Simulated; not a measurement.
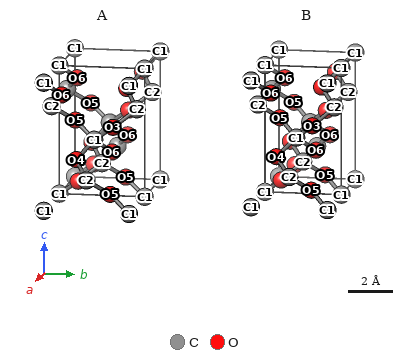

Two geometries of crystalline CO2 (built on the measured structure type), drawn at one scale. One is the start of a relaxation, the other its converged end. Style: ball-and-stick. Shown: the conventional cell (2 times the calculation's cell), repeated 2 × 1 × 1 with one cell outlined, slightly off an axis. Lengths and directions refer to the drawn axes.

These are results of an electronic-structure code, DFT, PBE, plane waves, PAW, not measurements. Set-up: plane-wave cutoff 420 eV; k-point mesh 10 × 10 × 10; occupations fermi dirac; smearing width 0.02 eV; no spin polarisation; cell and atoms relaxed; force threshold 0.005 eV/Å.

**Which of the two is the end point?**

Structure A is the relaxed one. After 10 accepted moves (14 points after the start) the energy has fallen by 1.336 eV per cell of the calculation. The largest force component goes from 1.4 to 0.00043 eV/Å. The pressure goes from 38.02 to 0.00 GPa. The line search rejected the trial step at point 3 of the run, counted from 0. At 3 points the geometry stayed and the basis and grid were re-selected for the new cell (energy shift of 0.187 eV per cell of the calculation at most each time). The largest moves relative to the cell, 0.20 Å, are those of O3, O4, O5 and O6. O6 goes along −b. C stays in place. Cell: a = b 3.552 → 3.964 Å (+11.6 %), c 5.918 → 5.984 Å (+1.1 %). Volume +26.0 %. Near-neighbour distances that change, for instance: C1–O3 1.383 → 1.402 Å. Bond angles that change, for instance: C1–O5–C2 113.3° → 124.6°. The space group stays I-42d (No. 122).

The PBE relaxation behind this (6 atoms in its input) took 31 s of wall time on 4 threads of Arm Neoverse V1, with a peak memory of 0.45 GiB. The command was `dft run input.yaml --threads 4 --pin off --max-ram 7372MiB --backend cpu --events-out ev --progress --plain --runs-dir out`. The host was shared with other jobs. The program was a development build.
